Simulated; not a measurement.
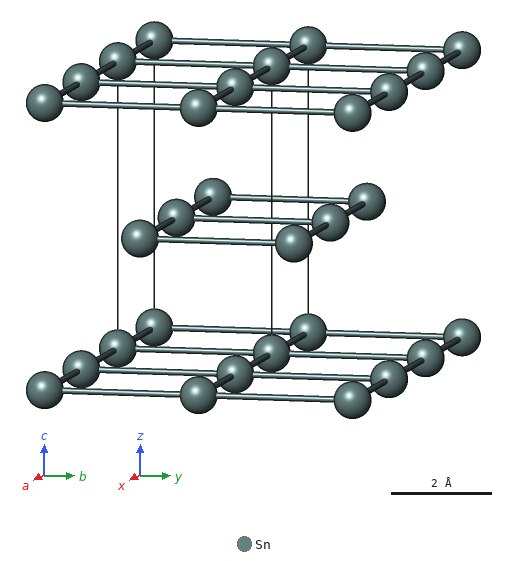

Solid Sn (I4/mmm): the cell is strained equally along x and y and separately along z, with the atoms kept at their fractional coordinates. x, y and z are the Cartesian axes of the input. The picture shows the reference cell. A ball-and-stick model of the conventional cell (2 times the calculation's cell), repeated 3 × 2 × 1 with one cell outlined, seen slightly off an axis. Lengths and directions refer to the drawn axes.

Level of theory: DFT r2SCAN, scalar-relativistic, plane waves, PAW. (plane-wave cutoff 500 eV; k-point mesh 20 × 20 × 20; occupations gaussian; smearing width 0.15 eV; no spin polarisation). Energies (free energies at the smearing named) are counted from the cell as listed in its source, which wasn't relaxed.

```
CELL_PARAMETERS angstrom
-1.59075 1.59075 2.91565
1.59075 -1.59075 2.91565
1.59075 1.59075 -2.91565
ATOMIC_POSITIONS crystal
Sn 0.00000 0.00000 0.00000
```

What energies does the calculation give on a grid with rows −0.080, −0.040, 0.000, 0.040, 0.080 and columns −0.080, −0.040, 0.000, 0.040, 0.080 (strain along x and y; strain along z)?

Rows: strain along x and y; columns: strain along z; values in meV/atom.

|  | −0.080 | −0.040 | 0.000 | 0.040 | 0.080 |
| --- | --- | --- | --- | --- | --- |
| −0.080 | 161 | 110 | 85 | 75 | 78 |
| −0.040 | 18 | −2 | −2 | 11 | 32 |
| 0.000 | −29 | −21 | 0 | 31 | 67 |
| 0.040 | −10 | 21 | 61 | 106 | 155 |
| 0.080 | 51 | 102 | 157 | 216 | 275 |

In pairs of (strain along x and y; strain along z): the lowest computed point lies at (0.000, −0.080) (−29 meV/atom), the highest at (0.080, 0.080) (275 meV/atom). It lies on the edge of the grid, so the true minimum may be outside the range scanned. The pressure runs from −7.5 GPa at (0.080, 0.080) to 14.6 GPa at (−0.080, −0.080).

Cost: 24 of the runs behind this (r2SCAN single point) needed 9.4 to 94 s of wall time each (median 12 s), on one thread of AMD EPYC (Zen 3) or Intel Xeon 6975P-C (Granite Rapids). Launch command: `dft run input.yaml --threads 1 --pin off --max-ram 2560MiB --backend cpu --events-out ev --progress --plain --runs-dir out`. The hosts were shared with other jobs. The program was a development build.
